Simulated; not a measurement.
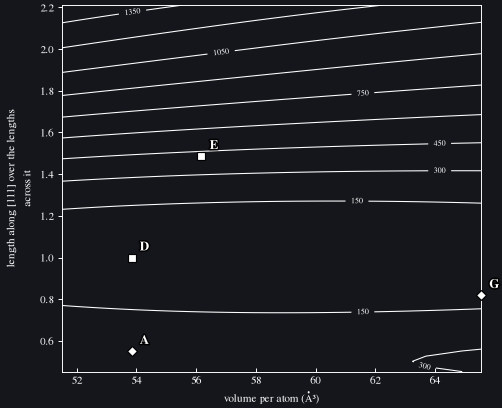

Ba (Fm-3m, No. 225; 1 atom in the cell). The energy is mapped over volume and the cell's shape. The first coordinate is: volume per atom; the second: length along [111] over the lengths across it, relative to the cubic cell. Nothing is relaxed (symmetry fixes all fractional coordinates). Grid: 7 × 9 points. Points are written as (first, second). Energies: meV/atom, counted from the lowest grid point. All numbers below come from DFT PBEsol, scalar-relativistic, plane waves, PAW. Settings: cutoff 420 eV, k-mesh 14×14×14, gaussian smearing 0.15 eV, no spin polarisation.

Drawn: contour lines labelled in meV/atom, lettered points. Between grid points the surface is interpolated.

### Is G the lowest point of the computed grid?

No. G lies 95 meV/atom above the lowest grid point, which is at (58.52 Å³, 1.000) [fcc].

### Which space group has the cell at each letter?

A: R-3m; D: Fm-3m; E: R-3m; G: R-3m.

### Rank the lettered points by energy, lowest first.

D (11 meV/atom), G (95 meV/atom), A (272 meV/atom), E (419 meV/atom).

The run behind this took 18 min of wall time on one thread of Arm Neoverse N1. Launch command: `dft run input.yaml --threads 1 --pin off --max-ram 2048MiB --backend cpu --events-out ev --progress --plain --runs-dir out`. The host was shared, and the program was a development build.
